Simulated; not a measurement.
Input

```
crystal:
  lattice:
    - [2.7082034566, 0.0, 0.0]
    - [0.0, 8.1246103697, 0.0]
    - [0.0, 0.0, 23.2798683476]
  atoms:
    - { symbol: Rh, position: [0.0, 0.4444444444, 0.0410200428] }
    - { symbol: Rh, position: [0.0, 0.8888888889, 0.0958596722] }
    - { symbol: Rh, position: [0.0, 0.2222222222, 0.2603785604] }
    - { symbol: Rh, position: [0.0, 0.6666666667, 0.3152181898] }
    - { symbol: Rh, position: [0.5, 0.1666666667, 0.0684398575] }
    - { symbol: Rh, position: [0.5, 0.6111111111, 0.1232794869] }
    - { symbol: Rh, position: [0.5, 0.3888888889, 0.3426380045] }
    - { symbol: Rh, position: [0.5, 0.8333333333, 0.3974776339] }
    - { symbol: Rh, position: [0.5, 0.7222222222, 0.0136002281] }
    - { symbol: Rh, position: [0.5, 0.0555555556, 0.1781191163] }
    - { symbol: Rh, position: [0.5, 0.5, 0.2329587457] }
    - { symbol: Rh, position: [0.5, 0.9444444444, 0.2877983751] }
    - { symbol: Rh, position: [0.5, 0.2777777778, 0.4523172633] }
    - { symbol: Rh, position: [0.0, 0.3333333333, 0.1506993016] }
    - { symbol: Rh, position: [0.0, 0.7777777778, 0.205538931] }
    - { symbol: Rh, position: [0.0, 0.1111111111, 0.3700578192] }
    - { symbol: Rh, position: [0.0, 0.5555555556, 0.4248974486] }
    - { symbol: Rh, position: [0.0, 1.0, 0.479737078] }
    - { symbol: Rh, position: [0.0, 0.9444444444, 0.9525366218] }
    - { symbol: Rh, position: [0.0, 0.3888888889, 0.8976969924] }
    - { symbol: Rh, position: [0.0, 0.7222222222, 0.7331781042] }
    - { symbol: Rh, position: [0.0, 0.1666666667, 0.6783384748] }
    - { symbol: Rh, position: [0.5, 0.6666666667, 0.9251168071] }
    - { symbol: Rh, position: [0.5, 0.1111111111, 0.8702771777] }
    - { symbol: Rh, position: [0.5, 0.8888888889, 0.6509186601] }
    - { symbol: Rh, position: [0.5, 0.3333333333, 0.5960790307] }
    - { symbol: Rh, position: [0.5, 0.2222222222, 0.9799564365] }
    - { symbol: Rh, position: [0.5, 0.5555555556, 0.8154375483] }
    - { symbol: Rh, position: [0.5, 0.0, 0.7605979189] }
    - { symbol: Rh, position: [0.5, 0.4444444444, 0.7057582895] }
    - { symbol: Rh, position: [0.5, 0.7777777778, 0.5412394013] }
    - { symbol: Rh, position: [0.0, 0.8333333333, 0.842857363] }
    - { symbol: Rh, position: [0.0, 0.2777777778, 0.7880177336] }
    - { symbol: Rh, position: [0.0, 0.6111111111, 0.6234988454] }
    - { symbol: Rh, position: [0.0, 0.0555555556, 0.568659216] }
    - { symbol: Rh, position: [0.0, 0.5, 0.5138195866] }
basis:
  ecutwfc: 420
kpoints:
  mp_grid: { grid: [12, 4, 2] }
hamiltonian:
  xc: pbe
scf:
  occupations: { method: gaussian, width: 0.1 }
output:
  forces: true
  stress: true
  eigenvalues: true
  populations: true
  write_density: true
  write_potential: true
  elf: true
  volumetric_format: npy
relax:
  adjacent_minimum: "off"
  f_tol: 0.02
  max_steps: 60
  cell: { fix: [a, b, alpha, beta, gamma], stress_tol: 0.1 }
```

Launched as:

```sh
dft run input.yaml --threads 4 --pin off --max-ram 11264MiB --backend cpu --events-out ev --progress --plain --runs-dir out
```

The fields are those of the relaxed geometry.

Computed without spin polarisation.

Method: DFT PBE, scalar-relativistic, plane waves, PAW.

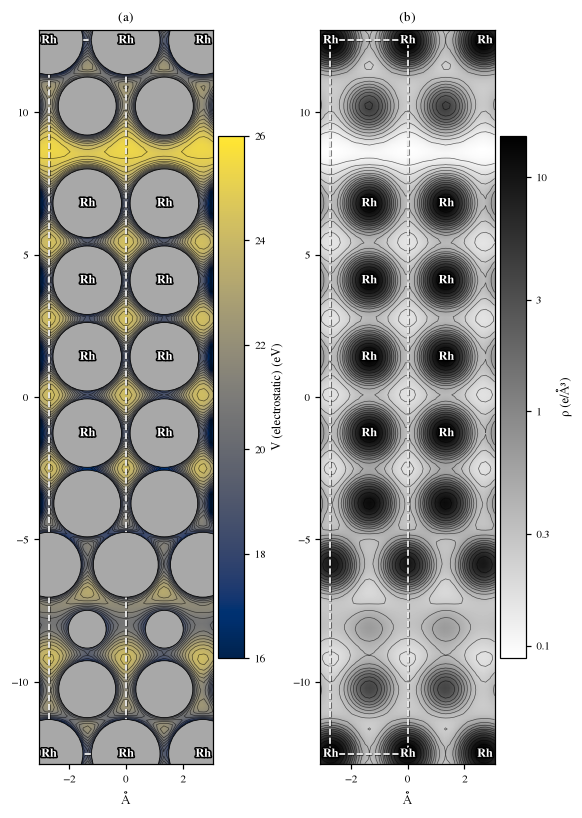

Rh (interface cell). (a) electrostatic potential (local pseudopotential plus Hartree) felt by an electron; (b) valence pseudo-density on the (011̄) plane of the calculation cell. Grey discs cover the atomic cores in the potential map.

Core electrons are frozen (PAW), and the valence fields are smoothed inside the atomic spheres.

> Read the bonding off the picture.

The plane passes through Rh nuclei.
Atoms just off the plane (Rh, 0.3 Å away) can leave unmarked features too.
Rh–Rh (2.69 Å): the density is about 0.37 e/Å³ at the midpoint.
Rh–Rh (2.71 Å): ρ at the midpoint is about 0.34 e/Å³.
Between the atoms the lowest density in this plane is 0.09 e/Å³.
Outside the cores the potential energy rises away from the atoms and is highest about 1.9 Å from the nearest atoms; its zero is arbitrary.

> Does the calculation give a band gap?

It has no gap at the Fermi level at this level of theory.

The PBE cell relaxation behind this (36 atoms in its input) took 38 min (wall time) on 4 threads of Intel Xeon at 2.7 GHz, with a peak memory of 7.1 GiB. The host was shared with other jobs. The program was a development build.
